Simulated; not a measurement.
# Calculations on Cu

### Relaxation

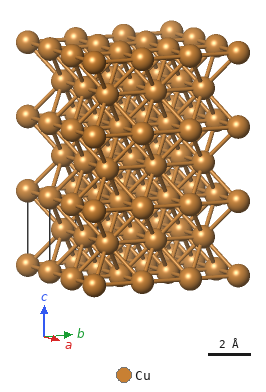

This is the input geometry for a relaxation of crystalline Cu (set up in Immm). A ball-and-stick model of the cell of the calculation, repeated 3 × 3 × 3 with one cell outlined, seen from a free direction.

Case: uniaxial strain along a of -2.0 %; b, c and atoms relaxed.

These are results of an electronic-structure code, DFT PBEsol, scalar-relativistic, plane waves, PAW, not measurements.

Input file:
```yaml
crystal:
  lattice:
    - [1.7460720655, 1.7460720655, 0.0]
    - [-1.7906147202, 1.7906147202, 0.0]
    - [0.0, 0.0, 3.5812294404]
  atoms:
    - { symbol: Cu, position: [0.0, 0.0, 0.0] }
    - { symbol: Cu, position: [0.5, 0.5, 0.5] }
basis:
  ecutwfc: 420
kpoints:
  mp_grid: { grid: [20, 20, 14] }
hamiltonian:
  xc: pbesol
scf:
  occupations: { method: gaussian, width: 0.1 }
output:
  forces: true
  stress: true
  eigenvalues: true
relax:
  adjacent_minimum: "off"
  f_tol: 0.008
  max_steps: 40
  cell: { stress_tol: 0.015, fix: [a, angles] }
```

Command:
```bash
dft run input.yaml --threads 1 --pin off --max-ram 2560MiB --backend cpu --events-out ev --progress --plain --runs-dir out
```

**What does the optimiser find from here?**

The atoms keep their places relative to the cell (all moves are under 0.005 Å). Cell: a unchanged at 2.469 Å, b 2.532 → 2.518 Å (−0.6 %), c 3.581 → 3.612 Å (+0.9 %). Volume +0.3 %. Some distances before and after: Cu1–Cu1 2.532 → 2.518 Å, Cu1–Cu2 2.517 → 2.524 Å. The space group stays Immm (No. 71). Over 4 accepted moves (5 points after the start) the energy falls by 0.4 meV per atom. All forces vanish by symmetry, so only the cell relaxes. The pressure goes from 1.90 to 1.41 GPa. The SCF was repeated once at an unchanged geometry on a basis and grid sized afresh for the cell, which shifted the energy by less than 0.05 meV per atom at most.

Step by step:

| step | E − E(0), meV/atom | pressure, GPa | volume, Å³/atom | note |
| --- | --- | --- | --- | --- |
| 0 | 0.00 | 1.90 | 11.197 |  |
| 1 | -0.16 | 1.73 | 11.207 |  |
| 2 | -0.35 | 1.69 | 11.209 |  |
| 3 | -0.35 | 1.34 | 11.231 |  |
| 4 | -0.36 | 1.41 | 11.227 |  |
| 5 | -0.38 | 1.41 | 11.227 | same geometry, new basis |

After the run, drawn alike:

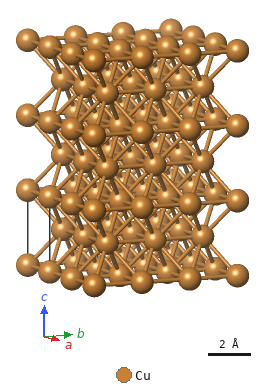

### Relaxation

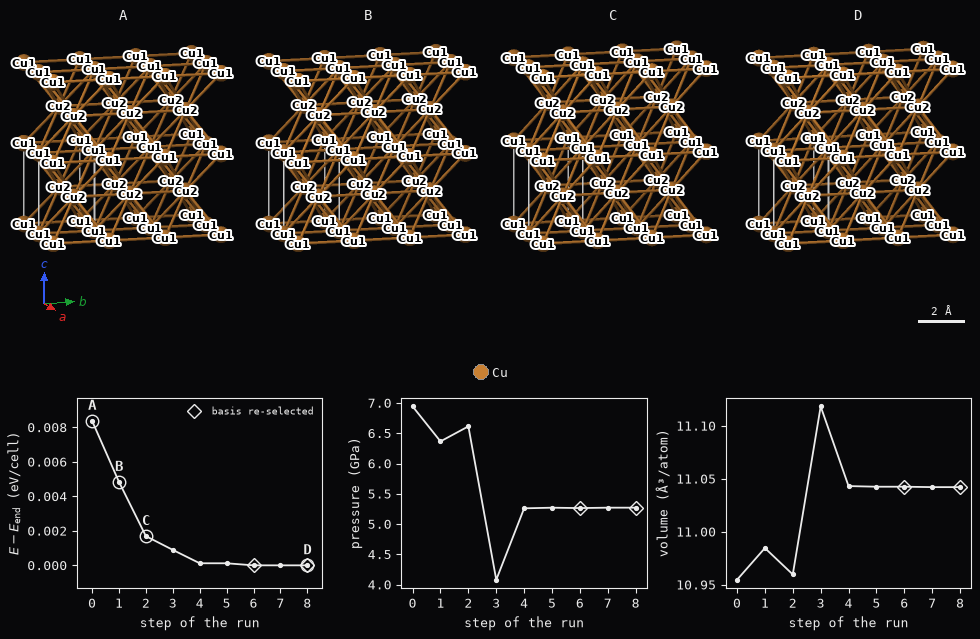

Frames of a relaxation of a crystal of Cu (set up in Immm), marked on the history of the run. The picture is a ball-and-stick view of the cell of the calculation, repeated 2 × 3 × 2 with one cell outlined, seen slightly off an axis.

Case: uniaxial strain along a of -6.0 %; b, c and atoms relaxed.

These are results of DFT PBEsol, scalar-relativistic, plane waves, PAW, not measurements. Settings: plane-wave cutoff 420 eV; k-point mesh 20 × 20 × 14; occupations gaussian; smearing width 0.1 eV; no spin polarisation; cell relaxed at fixed a, angles; force threshold 0.008 eV/Å; at most 40 steps.

Question: Describe the path.

Answer: No atom moves by more than 0.005 Å relative to the cell. Cell: a unchanged at 2.369 Å, b 2.558 → 2.509 Å (−1.9 %), c 3.617 → 3.716 Å (+2.7 %). Volume +0.8 %. Among the contacts that change: Cu1–Cu1 2.558 → 2.509 Å, Cu1–Cu2 2.512 → 2.535 Å. The space group stays Immm (No. 71). After 6 accepted moves (8 points after the start) the energy has fallen by 8.4 meV per cell of the calculation. All forces vanish by symmetry, so only the cell relaxes. The pressure goes from 6.94 to 5.27 GPa. The SCF was repeated twice at an unchanged geometry on a basis and grid sized afresh for the cell, which shifted the energy by 0.1 meV per cell of the calculation at most. Energy changes below include the shifts from bases selected anew. From step 0 to 1: volume +0.3 %, energy −3.5 meV per cell of the calculation. From step 1 to 2: volume −0.2 %, energy −3.1 meV per cell of the calculation. From step 2 to 8: volume +0.8 %, energy −1.7 meV per cell of the calculation.

```csv
step,"E − E(0), meV/atom","pressure, GPa","volume, Å³/atom",note
0,0.00,6.94,10.955,
1,-1.77,6.37,10.985,
2,-3.34,6.61,10.960,
3,-3.74,4.08,11.118,
4,-4.13,5.26,11.043,
5,-4.13,5.27,11.043,
6,-4.19,5.26,11.043,"same geometry, new basis"
7,-4.19,5.27,11.042,
8,-4.19,5.27,11.042,"same geometry, new basis"
```

### Series

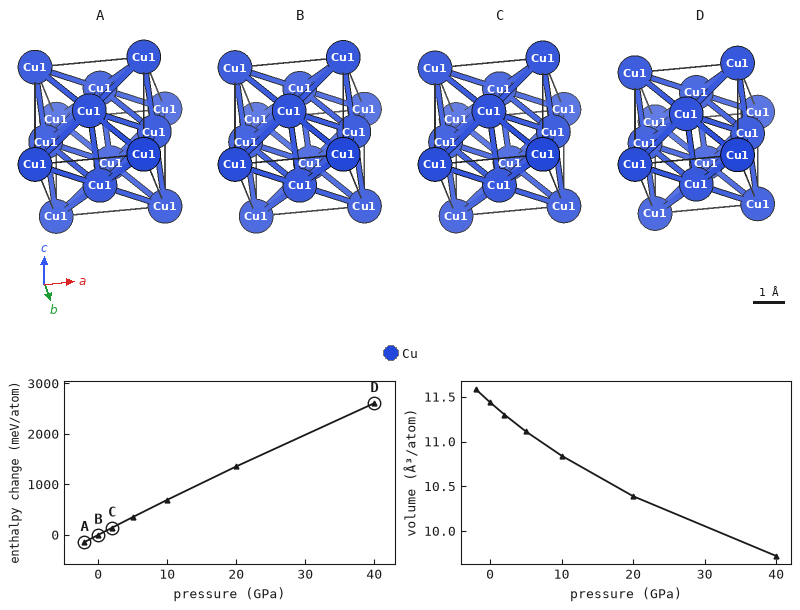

Members of a series of calculations on a crystal of Cu (set up in Fm-3m), marked on the first curve. A ball-and-stick model of the conventional cell (4 times the calculation's cell), seen from a free direction. Lengths and directions refer to the drawn axes.

Level of theory: DFT r2SCAN, scalar-relativistic, plane waves, PAW. Set-up: plane-wave cutoff 500 eV; occupations gaussian; smearing width 0.1 eV; no spin polarisation. The k-mesh is chosen for each cell (20×20×20, 22×22×22).

> Describe the series.

The structure is relaxed at several pressures. A (pressure −2.0 GPa): enthalpy change −144 meV/atom, volume 11.58 Å³ per atom. B (pressure 0.0 GPa): enthalpy change 0.0 meV/atom, volume 11.44 Å³ per atom. C (pressure 2.0 GPa): enthalpy change 142 meV/atom, volume 11.30 Å³ per atom. D (pressure 40.0 GPa): enthalpy change 2609 meV/atom, volume 9.72 Å³ per atom. The rest compares A with D. Cell: a = b = c 3.592 → 3.388 Å (−5.7 %). Volume −16.1 %. Among the bonded contacts that change: Cu–Cu 2.540 → 2.396 Å.

Timing: 9 of the runs behind this needed 12 s to 2 min of wall time each (median 19 s), on one thread of various Arm Neoverse and Intel Xeon processors. For example: r2SCAN cell relaxation, 23 s; PBEsol cell relaxation (2 runs, 2 atoms), 73 s to 2 min each. The times give a sense of scale, and aren't a controlled comparison. The hosts were shared with other jobs. The program was a development build.
